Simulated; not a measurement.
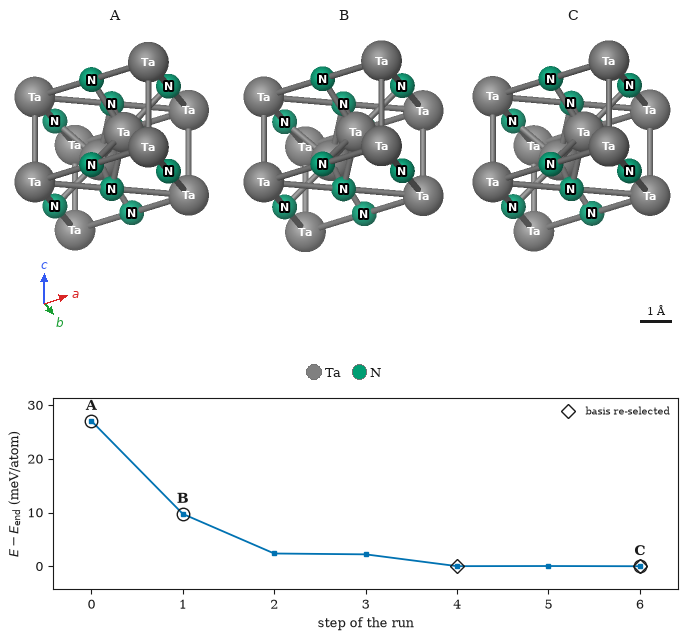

Frames of a relaxation of a crystal of TaN (set up in P6/mmm), marked on the history of the run. The picture is a ball-and-stick view of the cell of the calculation, seen from a free direction.

The run lets cell and atoms move.

The calculation used Kohn-Sham DFT of a periodic cell, PBE, DFT+U, built-in PAW.

The input:
```yaml
crystal:
  lattice:
    - [5.1850002, 0.0, 0.0]
    - [-2.5925001, 4.49034189, 0.0]
    - [0.0, 0.0, 2.90800053]
  atoms:
    - { symbol: Ta, position: [0.0, 0.0, 0.0] }
    - { symbol: Ta, position: [0.3333333333, 0.6666666667, 0.5] }
    - { symbol: Ta, position: [0.6666666667, 0.3333333333, 0.5] }
    - { symbol: "N", position: [0.5, 0.0, 0.0] }
    - { symbol: "N", position: [0.5, 0.5, 0.0] }
    - { symbol: "N", position: [0.0, 0.5, 0.0] }
hamiltonian:
  xc: pbe
  pseudopotentials: { kind: paw }
  hubbard: { sites: [{ species: Ta, l: d, u_eff: 5.0 }] }
kpoints:
  mp_grid: { grid: [6, 6, 9] }
scf:
  occupations: { method: fermi_dirac, width: 0.05 }
output:
  forces: true
  stress: true
  eigenvalues: true
  write_density: true
  write_potential: true
  elf: true
  volumetric_format: npy
relax:
  f_tol: 0.01
  max_steps: 40
  cell: { stress_tol: 0.05 }
```

Run as
```bash
dft run input.yaml --threads 2 --pin off --max-ram 5632MiB --backend cpu --events-out ev --progress --plain --runs-dir out
```

**Describe the path.**

The energy falls by 27.0 meV per atom in 4 accepted moves (6 points after the start). All forces vanish by symmetry, so only the cell relaxes. Pressure: 15.09 GPa at the start and 0.01 GPa at the end. The SCF was repeated twice at an unchanged geometry on a basis and grid sized afresh for the cell, which shifted the energy by 2.2 meV per atom at most. No atom moves by more than 0.005 Å relative to the cell. Cell: a = b 5.185 → 5.301 Å (+2.2 %), c 2.908 → 2.930 Å (+0.8 %). Volume +5.3 %. Near-neighbour distances that change, for instance: Ta–Ta 2.994 → 3.061 Å, Ta–Ta 3.328 → 3.393 Å, N–Ta 2.593 → 2.651 Å, N–Ta 2.087 → 2.118 Å. The space group stays P6/mmm (No. 191). Energy changes below include the shifts from bases selected anew. From step 0 to 1: volume +7.6 %, energy −17.3 meV per atom. From step 1 to 6: volume −2.1 %, energy −9.7 meV per atom.

Timing: the PBE+U cell relaxation behind this (6 atoms in its input) took 21 s of wall time on 2 threads of Arm Neoverse V2, with a peak memory of 0.44 GiB. The host was shared, so the time is rough. The program was a development build.
